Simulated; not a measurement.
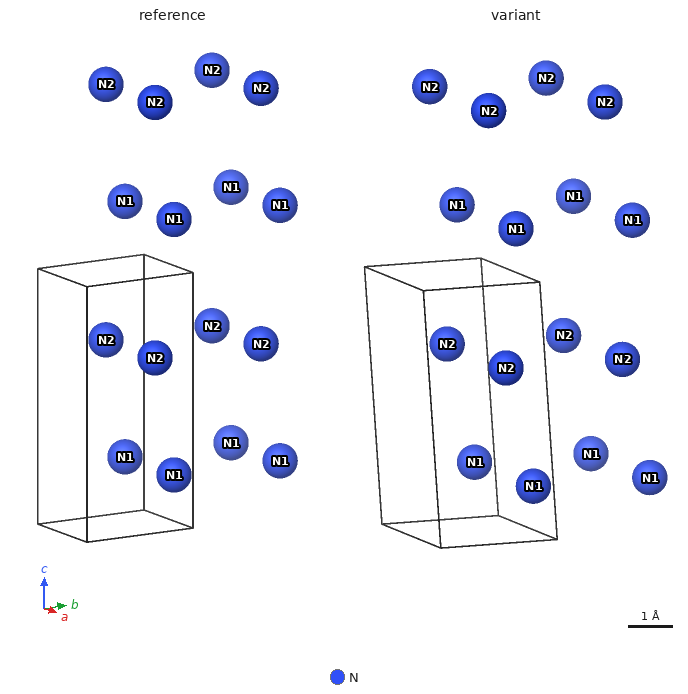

Left: a symmetric starting cell of N. Right: the same structure after one change, at the same scale. Style: ball-and-stick. Shown: the cell of the calculation, repeated 2 × 2 × 2 with one cell outlined, slightly off an axis.

Level of theory: DFT PBEsol, scalar-relativistic, plane waves, PAW. Set-up: plane-wave cutoff 420 eV; k-point mesh 10 × 10 × 6; occupations gaussian; smearing width 0.1 eV; no spin polarisation.

Question: What was changed?

Answer: The cell is strained by +16.1 % along [3 3 −1], +0.9 % along [1 −1 0], −2.5 % along [2 2 3] (volume +14.2 %) and atoms are displaced by 0.03 Å relative to the cell: N1 0.03 Å along [1 −1 0]. No relaxation follows. The starting cell wasn't computed here and needn't be at equilibrium, so the pressure needn't be due to the change alone.

Question: What does the change do?

Answer: The space group (tolerance 0.01 Å) goes from P6_3/mmc (No. 194) to C2/c (No. 15). The pressure is −5.8 GPa (not all of it need come from the change, since the unchanged cell can be under pressure at this level too). The principal stresses (compression positive) are −4.1 GPa roughly along [3 3 −1], −6.2 GPa along [1 −1 0], −7.0 GPa along [1 1 2]. The largest forces, 0.093 eV/Å, act on N1 and N2; on N1 it points along [1 −1 0]. The forces point along the displacements, not back (cosine 1.00).

Time and hardware: the PBEsol single point behind this (2 atoms in its input) took 9.7 s of wall time on one thread (processor not recorded). The command was `dft run input.yaml --threads 1 --pin off --max-ram 1331MiB --backend cpu --events-out ev --progress --plain --runs-dir out`. The program was a development build.
